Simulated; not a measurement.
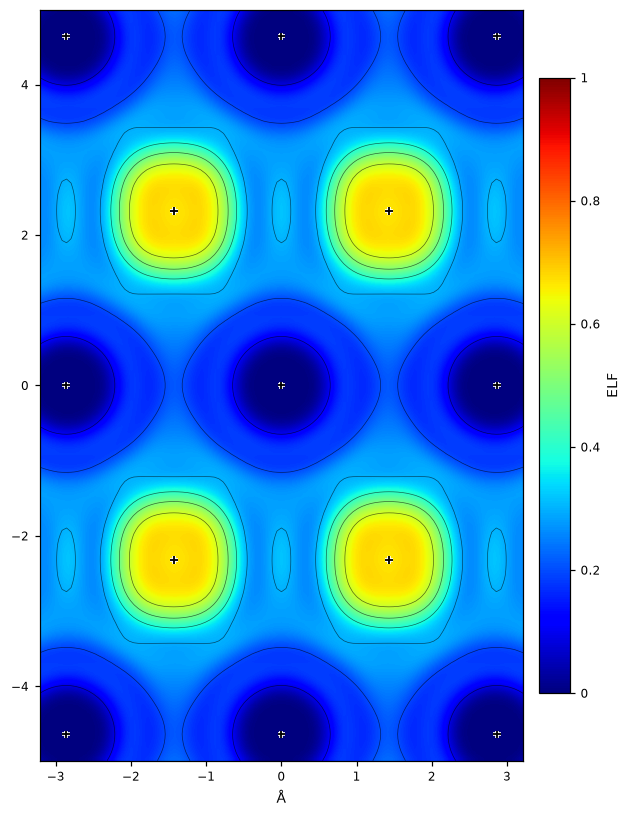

The ELF on a plane through atoms (crosses mark nuclei in the plane).

Computed with DFT PBEsol, scalar-relativistic, plane waves, PAW.

Candidates:
A. ZnPt, a = 2.86 Å, b = 2.86 Å, c = 3.65 Å, α = 90.00°, β = 90.00°, γ = 90.00°. Space group P4/mmm; changed on purpose from its base cell (strain +0.000 along x and y, +0.040 along z, atoms carried along); computed pressure about −12 GPa in this cell.
B. Y, a = 3.65 Å, b = 3.65 Å, c = 5.46 Å, α = 90.00°, β = 90.00°, γ = 120.00°. Space group P6₃/mmc; changed on purpose from its base cell (strain +0.000 along x and y, -0.050 along z, atoms carried along).

### Which candidate gave the map?

Candidate A: ZnPt on the (101̄) plane of the conventional cell, which holds Zn and Pt. Zn–Pt (2.73 Å): the ELF is about 0.30 at the midpoint: no shared electron pair shows on this line. Zn–Zn (2.86 Å): the ELF is about 0.20 at the midpoint: no shared electron pair shows on this line.

Time and hardware: two timed runs behind this (PBEsol single point; inputs of 2 atoms) took 12 s of wall time each, on one thread of Arm Neoverse V1. The hosts were shared, and the program was a development build.
